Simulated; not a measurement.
Structure data:

```
Ir
1.0
     2.73696    0.00000    0.00000
    -1.36848    2.37028    0.00000
     0.00000    0.00000   23.93889
Ir
5
Direct
  0.66667 0.33333 0.31556
  0.33333 0.66667 0.40689
  0.00000 0.00000 0.50000
  0.66667 0.33333 0.59311
  0.33333 0.66667 0.68444
```

What crystal do these data define?

Answer. The element is iridium. The cell holds five atoms. Ir takes three kinds of site: 2d with nine Ir at 2.70 to 2.74 Å; 2d with twelve Ir in a cuboctahedral arrangement at 2.70 to 2.74 Å; 1b with twelve Ir in a cuboctahedral arrangement at 2.73 Å. The contacts within bonding distance build Ir layers parallel to (001).

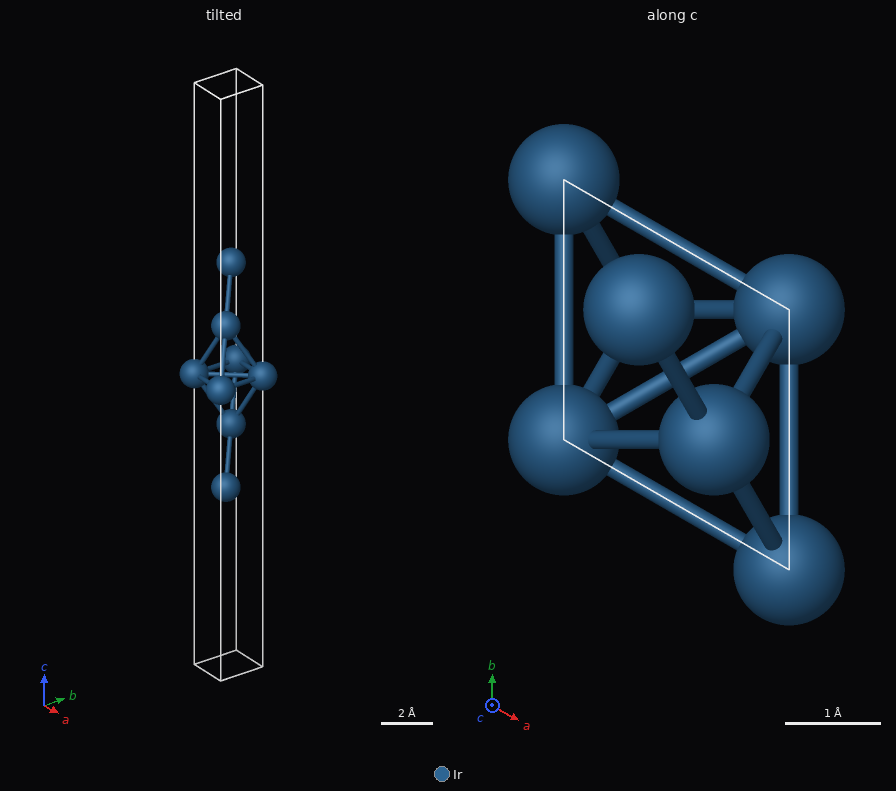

Shown here is a ball-and-stick view of the crystal, taken slightly off an axis and along the c axis. The parallelepiped is the simulation cell. Colours: iridium blue.

The structure was taken from a structure based on an entry of the Materials Project, from which, or from its relaxed cell, a slab was cut. The atoms were relaxed in a fixed cell with DFT PBE, scalar-relativistic, plane waves, PAW.

Time and hardware: the PBE relaxation behind this (5 atoms in its input) took 27 s of wall time on 4 threads of Arm Neoverse V1, with a peak memory of 0.53 GiB. The host was shared, so the time is rough. The program was a development build.
